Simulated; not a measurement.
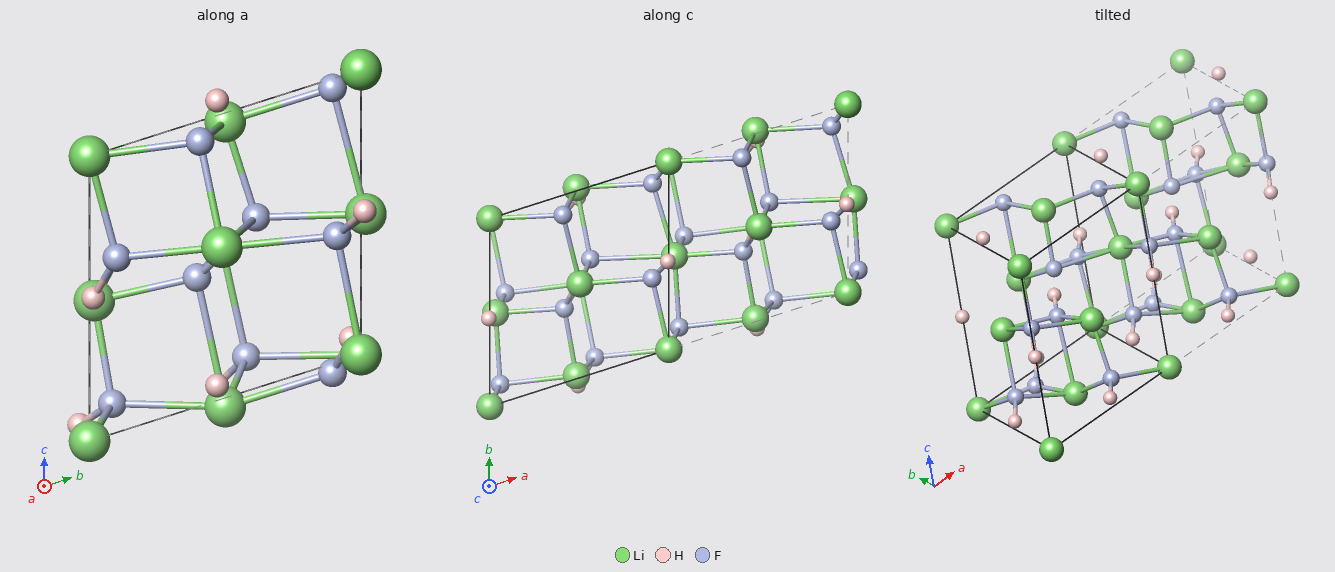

Ball-and-stick representation of a periodic structure, projected along the a axis, along the c axis and slightly off an axis. The unit cell (solid box) is repeated to 2×1×1 cells.

What structure is drawn here?

Formula: LiHF$_{2}$. The atoms as placed leave only P1. It is a distorted form of a rhombohedral (trigonal R) structure, space group R-3m (No. 166) within 0.60 Å: delafossite (3R) type. It has 16 atoms to the cell (4 Li, 4 H, 8 F).

It goes back to a structure listed in the Materials Project. The cell is a frame of a molecular-dynamics run on it. It went into a calculation with the program.

At this level of theory the cell isn't at rest (forces up to 1.4 eV/Å), so its distances can differ from those at equilibrium, the more so the softer the solid.
